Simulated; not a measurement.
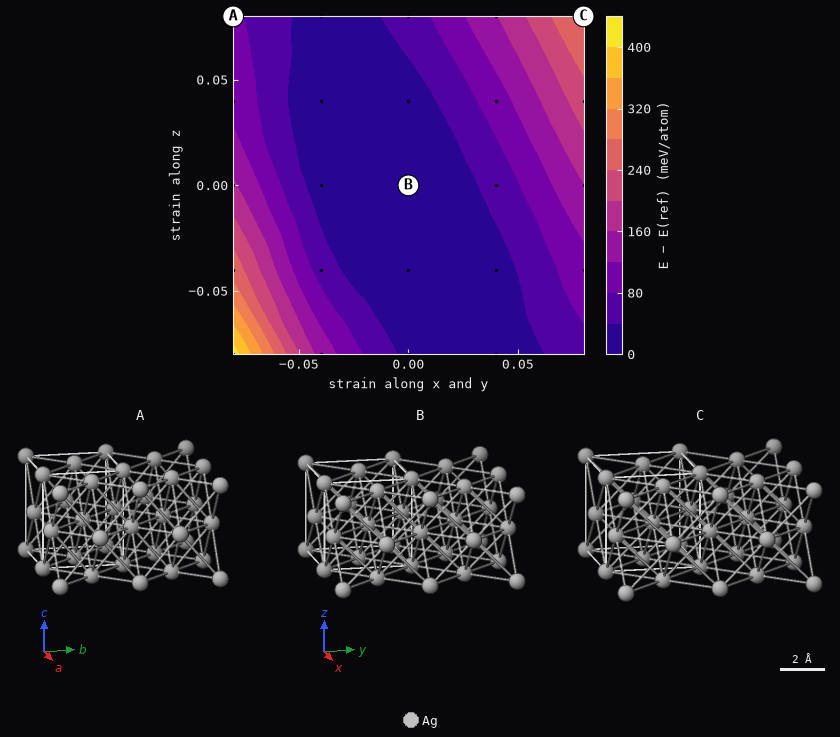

A crystal of Ag (Fm-3m): the cell is strained equally along x and y and separately along z, with the atoms kept at their fractional coordinates. x, y and z are the Cartesian axes of the input. The map is interpolated between the computed points (dots). The lettered frames are marked on it. The picture is a ball-and-stick view of the conventional cell (4 times the calculation's cell), repeated 2 × 2 × 1 with one cell outlined, seen slightly off an axis. Lengths and directions refer to the drawn axes.

Theory: DFT PBEsol, scalar-relativistic, plane waves, PAW. Set-up: plane-wave cutoff 420 eV; k-point mesh 20 × 20 × 20; occupations gaussian; smearing width 0.15 eV; no spin polarisation. Energies (free energies at the smearing named) are counted from the cell as listed in its source, which wasn't relaxed.

Q: Describe the energy landscape.

A: In pairs of (strain along x and y; strain along z): the lowest computed point lies at (0.000, 0.000) (0 meV/atom), the highest at (−0.080, −0.080) (417 meV/atom). The valley is tilted: raising the in-plane strain is made harder by raising the strain along z. Over the ranges scanned the energy rises more along the first axis, the in-plane strain. The pressure runs from −14.5 GPa at (0.080, 0.080) to 51.0 GPa at (−0.080, −0.080). The frames lie at A (−0.080, 0.080): 88 meV/atom, B (0.000, 0.000): 0 meV/atom, C (0.080, 0.080): 290 meV/atom.

Time and hardware: 25 of the runs behind this (PBEsol single point) took 2.1 to 12 s of wall time each (median 7.9 s), on one thread of AMD EPYC 9R14 (Zen 4) or Arm Neoverse V1. Launch command: `dft run input.yaml --threads 1 --pin off --max-ram 2560MiB --backend cpu --events-out ev --progress --plain --runs-dir out`. The hosts were shared, so the times are rough. The program was a development build.
